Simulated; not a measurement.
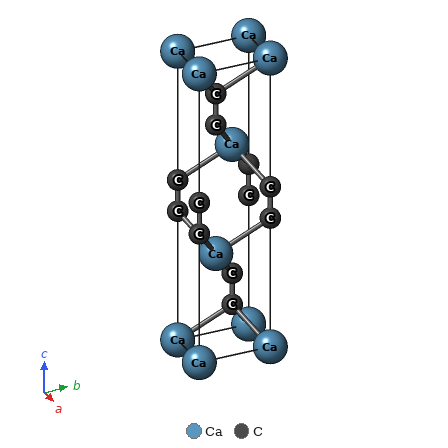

System: CaC₂, space group R-3m (No. 166). The picture shows the conventional cell.

Input file:
```
crystal:
  lattice:
    - [1.8756916451, 1.0829310762, 3.8352268269]
    - [-1.8756916451, 1.0829310762, 3.8352268269]
    - [0.0, -2.1658621525, 3.8352268269]
  atoms:
    - { symbol: Ca, position: [0.0, 0.0, 0.0] }
    - { symbol: C, position: [0.5540725061, 0.5540725061, 0.5540725061] }
    - { symbol: C, position: [0.4459274939, 0.4459274939, 0.4459274939] }
basis:
  ecutwfc: 420
kpoints:
  mp_grid: { grid: [9, 9, 9] }
hamiltonian:
  xc: lda
scf:
  occupations: { method: fixed }
output:
  eigenvalues: true
phonons:
  method: dfpt
  dielectric: true
  rigid_motions: translations
  eigenvectors: true
```

How it was computed, with an electronic-structure code: optical phonons of an insulator on the approach to the zone centre along x, y and z with the field of polar modes, imaginary frequencies are negative; plane waves with PAW datasets. Level: LDA, no spin polarisation.

- wave cutoff: 420 eV
- k mesh: 9×9×9
- occupations: fixed
- pressure: 1 GPa

Describe the result: the polar optical modes, transverse and longitudinal, for each direction of approach to the zone centre.

Along x the polar lines lie at 249.0, 300.6, 440.4 cm⁻¹; along y the polar lines lie at 249.0, 300.6, 440.4 cm⁻¹; along z the polar lines lie at 300.6, 384.0 cm⁻¹ (lines above 2 % of the strongest).

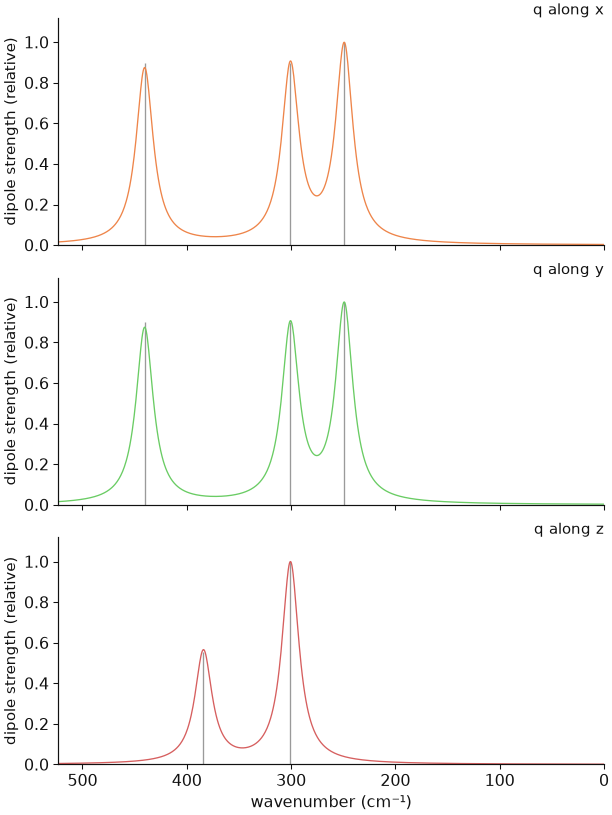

Lines are broadened by Lorentzians of 20 cm⁻¹ full width; each panel is scaled to its strongest line.

Limits of the calculation: odd k mesh can miss points on the zone edge.

Timing: the LDA phonon run behind this took 46 s (wall time) on one thread (processor not recorded). The program was a development build.
